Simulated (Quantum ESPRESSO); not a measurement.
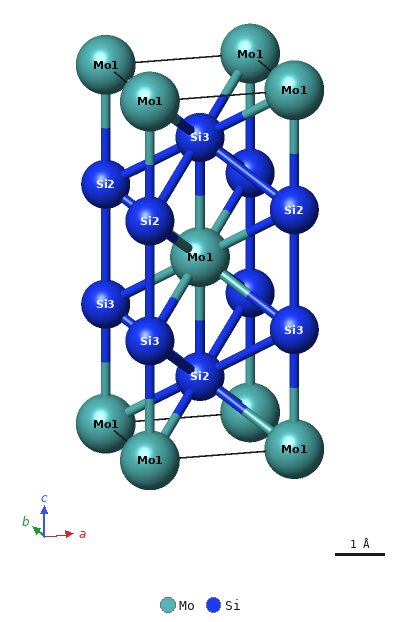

*The input geometry (ball-and-stick view of the cell 2 times as large as that of the calculation, set on its symmetry axes, seen slightly off an axis; atoms are numbered from 1 in the order of the input). An atom can appear more than once, as a periodic image.*

Run report: MoSi2, single-point calculation

MoSi2 (I4/mmm, 3 atoms in the cell), computed with Kohn-Sham DFT of a periodic cell, PBEsol, GBRV 1.5 PBEsol, no spin polarisation (Quantum ESPRESSO 7.5).

The structure derives from an entry of the Crystallography Open Database. The volume is scaled by 0.94.

What the program printed
```
This program is part of the open-source Quantum ESPRESSO suite
     for quantum simulation of materials; please cite
         "P. Giannozzi et al., J. Phys.:Condens. Matter 21 395502 (2009);
         "P. Giannozzi et al., J. Phys.:Condens. Matter 29 465901 (2017);
         "P. Giannozzi et al., J. Chem. Phys. 152 154105 (2020);
          URL
     in publications or presentations arising from this work. More details at

     Message from routine setup:
     using ibrav=0 with symmetry is DISCOURAGED, use correct ibrav instead

     K-points division:     npool     =       2
     Subspace diagonalization in iterative solution of the eigenvalue problem:
     a serial algorithm will be used

     G-vector sticks info
     --------------------
     sticks:   dense  smooth     PW     G-vecs:    dense   smooth      PW
     Sum        1747     859    321                29443    10383    2411

     Using Slab Decomposition

     bravais-lattice index     =            0
     lattice parameter (alat)  =       8.3955  a.u.
     unit-cell volume          =     255.3126 (a.u.)^3
     number of atoms/cell      =            3
     number of atomic types    =            2
     number of electrons       =        22.00
     number of Kohn-Sham states=           18
     kinetic-energy cutoff     =      45.0000  Ry
     charge density cutoff     =     360.0000  Ry
     scf convergence threshold =      6.0E-10
     mixing beta               =       0.5000
     number of iterations used =            8  plain     mixing
     Exchange-correlation= SLA  PW   PSX  PSC
                           (   1   4  10   8   0   0   0)

     celldm(1)=   8.395495  celldm(2)=   0.000000  celldm(3)=   0.000000
     celldm(4)=   0.000000  celldm(5)=   0.000000  celldm(6)=   0.000000

     crystal axes: (cart. coord. in units of alat)
               a(1) = (  -0.352789   0.352789   0.866649 )
               a(2) = (   0.352789  -0.352789   0.866649 )
               a(3) = (   0.352789   0.352789  -0.866649 )

     reciprocal axes: (cart. coord. in units 2 pi/alat)
               b(1) = (  0.000000  1.417277  0.576935 )
               b(2) = (  1.417277  0.000000  0.576935 )
               b(3) = (  1.417277  1.417277  0.000000 )

     PseudoPot. # 1 for Mo read from file:
     mo_pbesol_v1.uspp.F.UPF
     Pseudo is Ultrasoft + core correction, Zval = 14.0
     Generated by new atomic code, or converted to UPF format
     Using radial grid of  889 points,  6 beta functions with:
                l(1) =   0
                l(2) =   0
                l(3) =   1
                l(4) =   1
                l(5) =   2
                l(6) =   2
     Q(r) pseudized with  6 coefficients,  rinner =    1.000   1.000   1.000
                                                       1.000   1.000

     PseudoPot. # 2 for Si read from file:
     si_pbesol_v1.uspp.F.UPF
     Pseudo is Ultrasoft + core correction, Zval =  4.0
     Generated by new atomic code, or converted to UPF format
     Using radial grid of  899 points,  6 beta functions with:
                l(1) =   0
                l(2) =   0
                l(3) =   1
                l(4) =   1
                l(5) =   2
                l(6) =   2
     Q(r) pseudized with  8 coefficients,  rinner =    0.900   0.900   0.900
                                                       0.900   0.900

     atomic species   valence    mass     pseudopotential
     Mo               14.00    95.95000     Mo( 1.00)
     Si                4.00    28.08500     Si( 1.00)

     16 Sym. Ops., with inversion, found

   Cartesian axes

     site n.     atom                  positions (alat units)
         1        Mo     tau(   1) = (   0.0000000   0.0000000   0.0000000  )
         2        Si     tau(   2) = (   0.0000000   0.0000000   1.1561091  )
         3        Si     tau(   3) = (  -0.0000000  -0.0000000   0.5771879  )

     number of k points=   163  Fermi-Dirac smearing, width (Ry)=  0.0037

     Number of k-points >= 100: set verbosity='high' to print them.

     Dense  grid:    29443 G-vectors     FFT dimensions: (  54,  54,  54)

     Smooth grid:    10383 G-vectors     FFT dimensions: (  36,  36,  36)

     Initial potential from superposition of free atoms

     starting charge      21.9977, renormalised to      22.0000
     Starting wfcs are   21 randomized atomic wfcs

     Self-consistent Calculation

     iteration #  1     ecut=    45.00 Ry     beta= 0.50
     Davidson diagonalization with overlap
     ethr =  1.00E-02,  avg # of iterations =  4.6

     Threshold (ethr) on eigenvalues was too large:
     Diagonalizing with lowered threshold

     Davidson diagonalization with overlap
     ethr =  2.93E-04,  avg # of iterations =  2.2

     total energy              =    -158.57690328 Ry
     estimated scf accuracy    <       0.06235460 Ry

     iteration #  2     ecut=    45.00 Ry     beta= 0.50
     Davidson diagonalization with overlap
     ethr =  2.83E-04,  avg # of iterations =  2.2

     total energy              =    -158.58088134 Ry
     estimated scf accuracy    <       0.03207061 Ry

     iteration #  3     ecut=    45.00 Ry     beta= 0.50
     Davidson diagonalization with overlap
     ethr =  1.46E-04,  avg # of iterations =  1.9

     total energy              =    -158.58704741 Ry
     estimated scf accuracy    <       0.00507066 Ry

     iteration #  4     ecut=    45.00 Ry     beta= 0.50
     Davidson diagonalization with overlap
     ethr =  2.30E-05,  avg # of iterations =  2.1

     total energy              =    -158.58770376 Ry
     estimated scf accuracy    <       0.00008980 Ry

     iteration #  5     ecut=    45.00 Ry     beta= 0.50
     Davidson diagonalization with overlap
     ethr =  4.08E-07,  avg # of iterations =  5.1

     total energy              =    -158.58775375 Ry
     estimated scf accuracy    <       0.00001069 Ry

     iteration #  6     ecut=    45.00 Ry     beta= 0.50
     Davidson diagonalization with overlap
     ethr =  4.86E-08,  avg # of iterations =  1.7

     total energy              =    -158.58775518 Ry
     estimated scf accuracy    <       0.00000018 Ry

     iteration #  7     ecut=    45.00 Ry     beta= 0.50
     Davidson diagonalization with overlap
     ethr =  8.39E-10,  avg # of iterations =  3.5

     total energy              =    -158.58775534 Ry
     estimated scf accuracy    <       0.00000002 Ry

     iteration #  8     ecut=    45.00 Ry     beta= 0.50
     Davidson diagonalization with overlap
     ethr =  1.00E-10,  avg # of iterations =  2.0

     End of self-consistent calculation

     Number of k-points >= 100: set verbosity='high' to print the bands.

     the Fermi energy is    17.1592 ev

!    total energy              =    -158.58775534 Ry
     estimated scf accuracy    <          7.4E-11 Ry
     smearing contrib. (-TS)   =      -0.00015283 Ry
     internal energy E=F+TS    =    -158.58760251 Ry

     The total energy is F=E-TS. E is the sum of the following terms:
     one-electron contribution =     -31.22848193 Ry
     hartree contribution      =      29.07938136 Ry
     xc contribution           =     -28.32259687 Ry
     ewald contribution        =    -128.11590508 Ry

     convergence has been achieved in   8 iterations

     Computing stress (Cartesian axis) and pressure

          total   stress  (Ry/bohr**3)                   (kbar)     P=      118.37
   0.00078816   0.00000000   0.00000000          115.94        0.00        0.00
   0.00000000   0.00078816   0.00000000            0.00      115.94        0.00
   0.00000000   0.00000000   0.00083777            0.00        0.00      123.24

=------------------------------------------------------------------------------=
   JOB DONE.
=------------------------------------------------------------------------------=
```

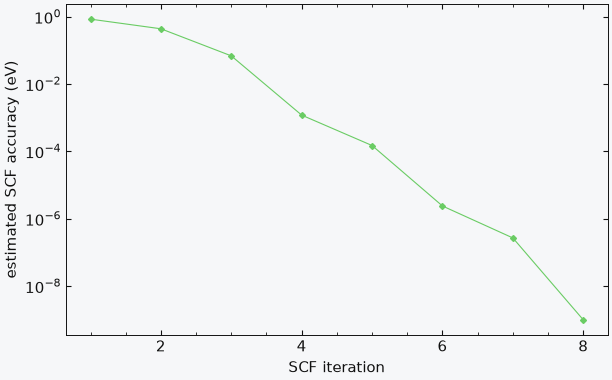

*Convergence of the self-consistent field: estimated SCF accuracy against the iteration.*

The field takes 8 iterations in all.

This output came from the following input.

Input file
```
&CONTROL
  calculation = 'scf'
  prefix = 'pwscf'
  outdir = './tmp'
  pseudo_dir = './pseudo'
  tstress = .true.
  disk_io = 'nowf'
/
&SYSTEM
  ibrav = 0
  nat = 3
  ntyp = 2
  ecutwfc = 45
  ecutrho = 360
  nbnd = 18
  occupations = 'smearing'
  smearing = 'fd'
  degauss = 0.00367493
/
&ELECTRONS
  conv_thr = 6d-10
  electron_maxstep = 120
  mixing_beta = 0.5
/
ATOMIC_SPECIES
Mo    95.9500 mo_pbesol_v1.uspp.F.UPF
Si    28.0850 si_pbesol_v1.uspp.F.UPF
CELL_PARAMETERS angstrom
  -1.5673377739    1.5673377739    3.8502632003
   1.5673377739   -1.5673377739    3.8502632003
   1.5673377739    1.5673377739   -3.8502632003
ATOMIC_POSITIONS crystal
Mo     0.0000000000    0.0000000000    0.0000000000
Si     0.6670000000    0.6670000000    0.0000000000
Si     0.3330000000    0.3330000000    0.0000000000
K_POINTS automatic
12 12 12 0 0 0
```

Launched with:
```bash
OMP_NUM_THREADS=1 mpirun -n 2 pw.x -nk 2 -in pw.in > pw.out
```

Summary

- outcome: converged
- space group (tolerance 0.01 Å): I4/mmm (139)
- electrons treated: 22
- free energy: −2157.6963 eV
- Fermi energy: 17.159 eV
- gap on the k-point mesh: none (metallic)
- pressure: 11.84 GPa
- hardware: 2 threads of Arm Neoverse V2, 24 GiB of memory available, shared host
- wall time: 42 s (CPU time 84 s)
- peak memory: 0.26 GiB

Remarks

The cell is under a pressure of 11.8 GPa at this level, so it is not at its volume of zero pressure.
